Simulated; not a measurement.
## Energy of ZnO along a strain of the cell

System: ZnO (4 atoms in the cell).
Method: DFT PBEsol, scalar-relativistic, plane waves, PAW, no spin polarisation.

The 5 runs differ only in the geometry, by a strain of the cell at fixed fractional positions. Against run 3, the strain is εzz = η. The structure derives from a Materials Project entry.

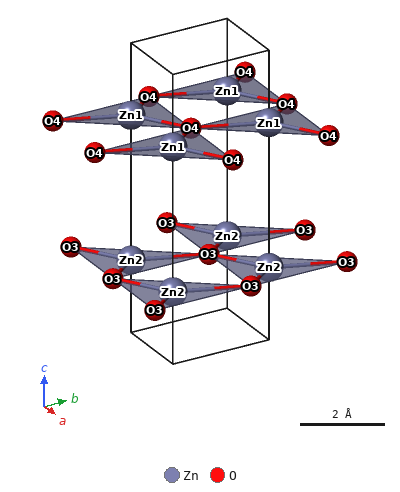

Figure 1. The structure of run 3 (polyhedral view of the cell of the calculation, seen slightly off an axis; polyhedra are completed across the faces of the cell; atoms are numbered from 1 in the order of the input).

## Input of run 3
```yaml
crystal:
  lattice:
    - [3.3866061734, 0.0, 0.0]
    - [-1.6933030867, 2.9328869788, 0.0]
    - [0.0, 0.0, 7.13044135]
  atoms:
    - { symbol: Zn, position: [0.0, 0.0, 0.75] }
    - { symbol: Zn, position: [0.0, 0.0, 0.25] }
    - { symbol: O, position: [0.3333333333, 0.6666666667, 0.25] }
    - { symbol: O, position: [0.6666666667, 0.3333333333, 0.75] }
basis:
  ecutwfc: 420
kpoints:
  mp_grid: { grid: [9, 9, 4] }
hamiltonian:
  xc: pbesol
scf:
  occupations: { method: gaussian, width: 0.05 }
output:
  forces: true
  stress: true
  eigenvalues: true
```

Run 2 differs from it as follows:
```diff
-    - [0.0, 0.0, 7.13044135]
+    - [0.0, 0.0, 7.0234847298]
```

## Results, with one run withheld

| run | strain parameter η (%) | free energy per atom, from the lowest run given (meV) | pressure (GPa) | gap on the mesh (eV) |
| --- | --- | --- | --- | --- |
| 1 | −3.0000 | 0.00 | −10.89 | 0.65 |
| 2 | −1.5000 | ? | ? | ? |
| 3 | 0.0000 | 2.82 | −10.60 | 0.70 |
| 4 | 1.5000 | 4.13 | −10.45 | 0.72 |
| 5 | 3.0000 | 5.42 | −10.30 | 0.75 |

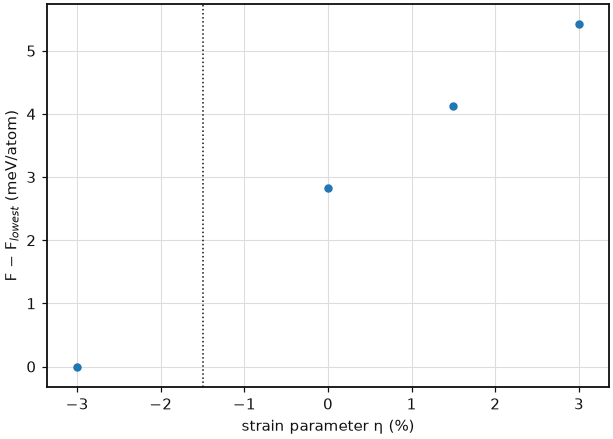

Figure 2. Free energy per atom of the runs given; the dotted line marks run 2.

Fit the runs given and predict run 2.

A quadratic polynomial in the coordinate, fitted to the 4 runs given, misses them by at most 0.01 meV per atom. With x = η − 0.3750, it reads F = 3.1492 + 0.89385 x − 0.011515 x² (meV per atom). At run 2 it gives 1.43 meV per atom, and the run itself gives 1.44. The fit has no minimum inside this range. The gap on the mesh goes, without turning, from 0.65 eV in run 1 to 0.75 eV in run 5; run 2 has 0.67 eV. These are gaps of this functional on this mesh, which can miss the band edges; they aren't the measured gap.

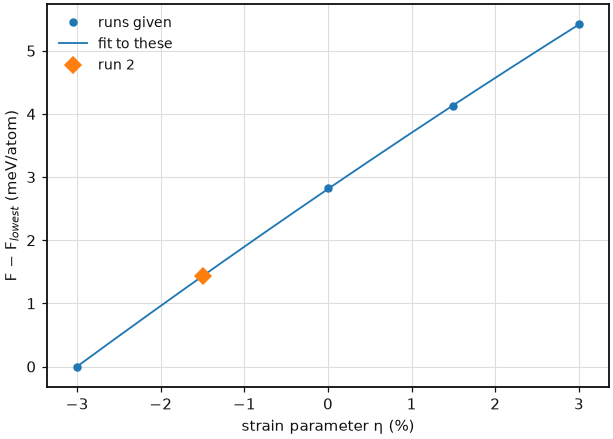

Figure 3. The fit and the withheld run.

## Output, shortened to warnings, some set-up lines, iterations and results (run 2)
```
Basis set: ecut = 420 eV, 1355 PW (Γ), exchange–correlation on 48×48×96 points (8 copies of the dense FFT grid, shifted against one another)
Symmetry: 24 space group operations
k-points: 36 of 324
Initial density: superposition of atomic densities (neutral atoms: chi_scale 0, normalization atom), corrected by the library's trained network
[...]
SCF iter   1: F=—  HF=-7682.861423 eV  |F-HF|=—  |Δ(HF+E_count)|=         —  Δρ=1.44e-2  dr2=1.30e-1  ethr=1.77e-3  ⟨swp⟩=5.7  Hψ=3374  notcnv=0
SCF iter   2: F=—  HF=-7682.833384 eV  |F-HF|=—  |Δ(HF+E_count)|=   2.80e-2  Δρ=3.73e-3  dr2=4.62e-3  ethr=3.62e-4  ⟨swp⟩=2.0  Hψ=1429  notcnv=0
SCF iter   3: F=—  HF=-7682.832628 eV  |F-HF|=—  |Δ(HF+E_count)|=   7.55e-4  Δρ=1.16e-3  dr2=4.91e-4  ethr=1.28e-5  ⟨swp⟩=2.2  Hψ=1307  notcnv=0
SCF iter   4: F=—  HF=-7682.832754 eV  |F-HF|=—  |Δ(HF+E_count)|=   1.25e-4  Δρ=5.32e-4  dr2=1.75e-4  ethr=1.36e-6  ⟨swp⟩=2.0  Hψ=1294  notcnv=0
SCF iter   5: F=—  HF=-7682.832703 eV  |F-HF|=—  |Δ(HF+E_count)|=   5.10e-5  Δρ=1.55e-4  dr2=2.43e-5  ethr=4.86e-7  ⟨swp⟩=2.0  Hψ=1325  notcnv=0
SCF iter   6: F=—  HF=-7682.832664 eV  |F-HF|=—  |Δ(HF+E_count)|=   3.85e-5  Δρ=5.12e-5  dr2=1.48e-6  ethr=6.74e-8  ⟨swp⟩=2.4  Hψ=1437  notcnv=0
SCF iter   7: F=—  HF=-7682.832665 eV  |F-HF|=—  |Δ(HF+E_count)|=   7.76e-7  Δρ=1.47e-5  dr2=1.29e-7  ethr=4.12e-9  ⟨swp⟩=2.6  Hψ=1333  notcnv=0
SCF iter   8: F=-7682.832665 eV  HF=-7682.832665 eV  |F-HF|=4.42e-9  |Δ(HF+E_count)|=   6.65e-8  Δρ=2.51e-6  dr2=3.99e-9  ethr=2.78e-10  ⟨swp⟩=4.3  Hψ=2663  notcnv=0
SCF 1 converged in 8 iterations: F = -7682.832665 eV  dr2 = 3.99e-9
SCF converged after 8 iterations
Free energy (F): -7682.832665 eV
Harris-Foulkes:  -7682.832665 eV  (|F-HF|=4.42e-9)
Internal energy: -7682.832665 eV  (E = F + TS)
E sigma→0 (E₀):  -7682.832665 eV
Fermi energy:    3.089893 eV
--- Per-component energies (eV) ---
  E_band       = -86.015622
  E_kinetic    = 602.475728
  E_local      = -4891.126948  (includes V_loc(G=0)·N_el)
  E_nonlocal   = 1334.790249
  E_hartree    = 2012.823421
  E_xc         = -411.314035
  E_vxc        = -284.430452  (∫ρ·V_xc dr)
  E_paw        = -3892.034233  (= ΣΔE_a)
  E_vpaw       = -873.376780  (= ΣTr[D̂ρ^β])
  E_aug_tail   = 0.004173  (compensation charges beyond the density's cutoff)
  E_ewald      = -2440.116305
  E_core_change = 1.665286  (= ΣΔE_core)
  E_smearing   = -0.000000  (= −TS)
  E_closure    = 0.000000  (closes the sum)
  Σ components = -7682.832665   (vs F -7682.832665, Δ=0.00e0)
--- Forces (eV/Å), atoms counted from 1 ---
  atom   1  Zn    -0.00000000     0.00000000     0.00000000
  atom   2  Zn    -0.00000000    -0.00000000     0.00000000
  atom   3  O      0.00000000     0.00000000     0.00000000
  atom   4  O      0.00000000    -0.00000000     0.00000000
  max |Σ_I F_I| component: 1.02e-16 eV/Å
--- Stress (GPa, compression-positive) ---
      -15.702560       0.000000       0.000000
       -0.000000     -15.702560       0.000000
        0.000000       0.000000      -0.840291
  P = ⅓ Tr σ = -10.7485 GPa (-107.485 kbar)
```

Time and hardware: 5 timed runs behind this (PBEsol single point; inputs of 4 atoms) took 2.1 to 2.4 s of wall time each (median 2.1 s), on one thread (processor not recorded). The program was a development build.
